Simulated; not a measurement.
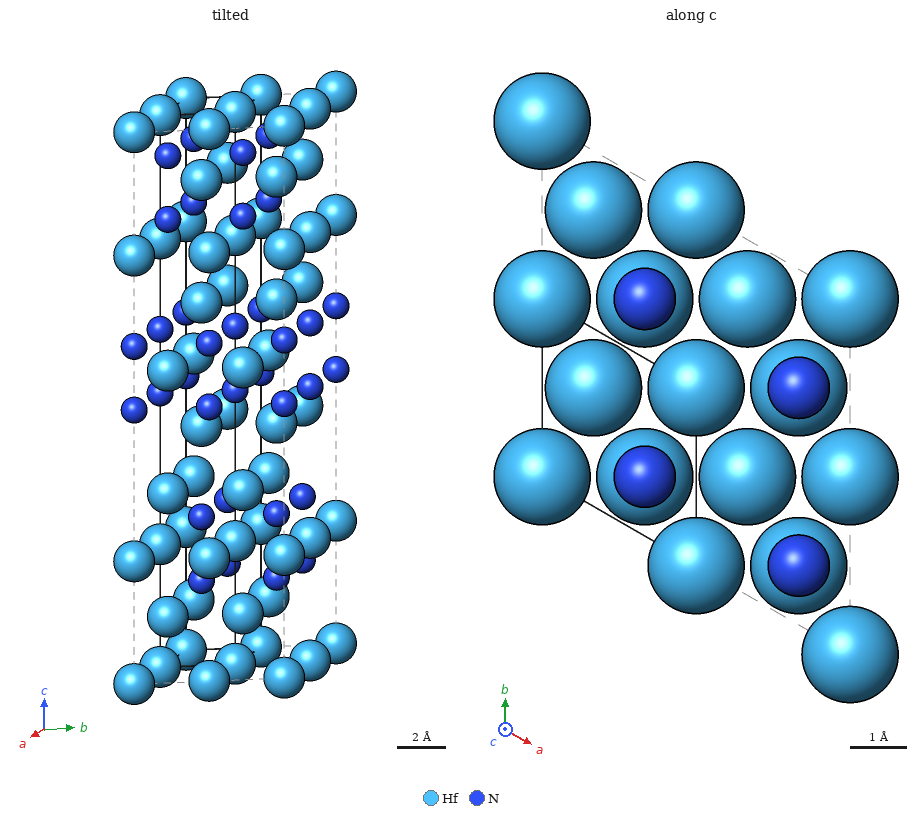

The crystal in a spheres-only representation, seen slightly off an axis and along the c axis. Shown are 2×2×1 repeats of the conventional unit cell, one of them outlined in solid lines.

Hf₃N₂, space group R3m (No. 160), a = 3.18 Å, b = 3.18 Å, c = 23.74 Å, α = 90.00°, β = 90.00°, γ = 120.00°.

Results below were computed with DFT r2SCAN, scalar-relativistic, plane waves, PAW; the settings were plane waves up to 500 eV, k-points about 0.19 Å⁻¹ apart, Gaussian smearing of 0.1 eV, no spin polarisation.

Classify it as metallic or gapped, with the value.

A metal: bands cross the Fermi level.

Under what pressure is the structure?

The computed pressure is 0.0 GPa, close to zero.

The structure comes from a structure listed in the Materials Project. Earlier steps of the study may have refined or changed the cell and positions. It was run through an electronic-structure code as a DFT input.

Cost: a run of the r2SCAN single point behind this (5 atoms in its input) needed 3.5 min (wall time) on one thread of AMD EPYC 9R45 (Zen 5), with a peak memory of 1.8 GiB. The host was shared with other jobs. The program was a development build.
